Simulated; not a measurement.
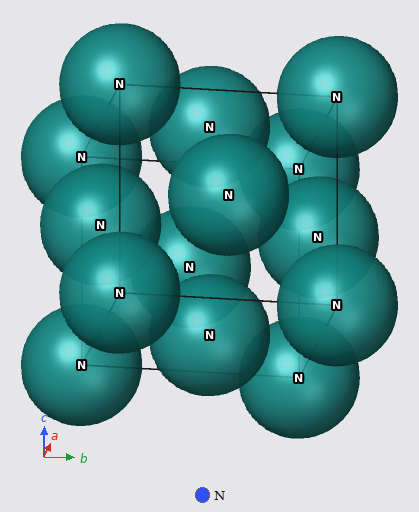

N. Isosurface of the magnetisation density (up minus down) at +0.04 e/Å³ (teal), seen at an oblique angle.

Space group Fm-3m; changed on purpose from its base cell (volume × 0.94, shape and atoms relaxed); spin-polarised.

These are results of an electronic-structure code, DFT LDA, scalar-relativistic, plane waves, PAW, not measurements.

The density is the valence pseudo-density of a PAW calculation; it isn't the true density close to the nuclei.

```
N
1.0
     4.73216    0.00000    0.00000
     0.00000    4.73216    0.00000
     0.00000    0.00000    4.73216
N
4
Cartesian
  4.7321 4.7321 4.7321
  2.3662 0.0001 2.3660
  2.3660 2.3662 0.0001
  0.0001 2.3660 2.3662
```

### Which atoms carry the moments, and with what signs?

The largest spin moments sit on N: +2.9 μB (×4) in one cell of 4 atoms: parallel main moments (a ferromagnetic arrangement) in this solution. The cell of the calculation (4 atoms) carries 12.0 μB of net spin moment.

Time and hardware: a run of the LDA relaxation behind this (4 atoms in its input) took 19 s of wall time on one thread of Arm Neoverse V1, with a peak memory of 0.37 GiB. The host was shared, so the time is rough. The program was a development build.
